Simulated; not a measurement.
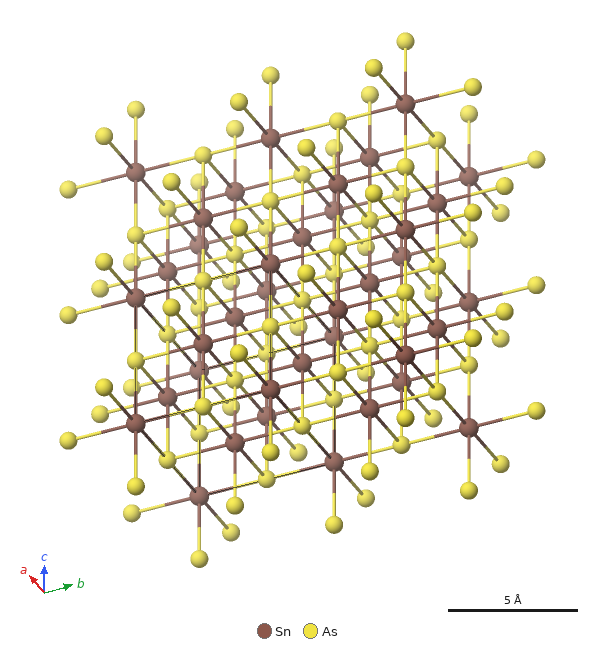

The crystal in a ball-and-stick representation, seen from a general direction. Shown are 1×2×2 repeats of the conventional unit cell, one of them outlined in solid lines. Some atoms of the next cells are drawn as well. Cell: a = 5.806 Å, b = 5.806 Å, c = 5.806 Å, α = 90.00°, β = 90.00°, γ = 90.00°.

Formula: SnAs. Symmetry: Fm-3m (No. 225), face-centred cubic lattice. The arrangement is known as rock salt (NaCl type). The cell comprises 4 formula units: 4 Sn, 4 As. The Sn atoms are each bonded to six As in an octahedral arrangement at about 2.9 Å. Each As atom has six Sn in an octahedral arrangement at about 2.9 Å around it. The bonds build a three-dimensional framework.

Provenance: a structure as deposited in the Crystallography Open Database. The cell was then strained or its atoms displaced on purpose. It was run through an electronic-structure code as a DFT input.

The r2SCAN single point behind this (2 atoms in its input) took 10 s on one thread (processor not recorded). Command: `dft run input.yaml --threads 1 --pin off --max-ram 1331MiB --backend cpu --events-out ev --progress --plain --runs-dir out`. The program was a development build.
